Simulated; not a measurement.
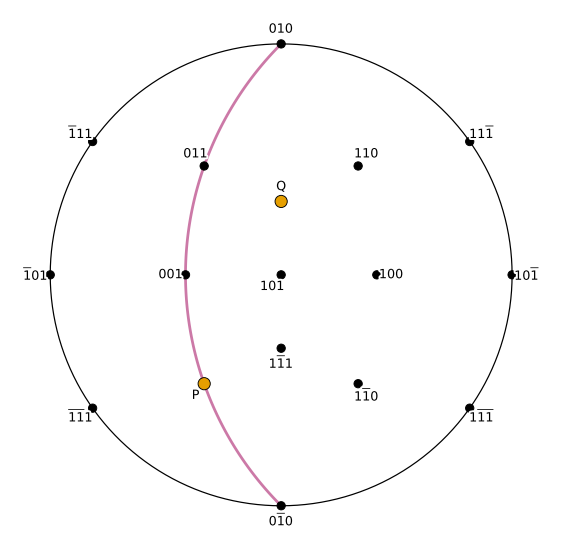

Crystal: ZrOs, a calculation's input that goes back to an entry of the Crystallography Open Database (an earlier step may have relaxed or displaced it). Stereographic projection of plane normals (upper hemisphere) centred on (1 0 1). All values are computed from the atomic coordinates in the standard setting (tolerance 0.002 Å).

a = 3.273 Å, b = 3.273 Å, c = 3.273 Å, α = 90.00°, β = 90.00°, γ = 90.00°.

Index the poles marked P, Q.

P is (0 −1 1), 60.0° from the centre; Q is (1 1 1), 35.3° from the centre.

Which zone does the coloured great circle trace?

The zone [1 0 0]: its poles satisfy h = 0.

What is the angle between the normals of (1 1 −1) and (1 0 −1), and what are their d_hkl = 1/|g|?

35.3°; d = 1.890 Å and 2.314 Å.

The r2SCAN single point behind this (2 atoms in its input) needed 51 s of wall time on one thread of Arm Neoverse N1. The host was shared, so the time is rough. The program was a development build.
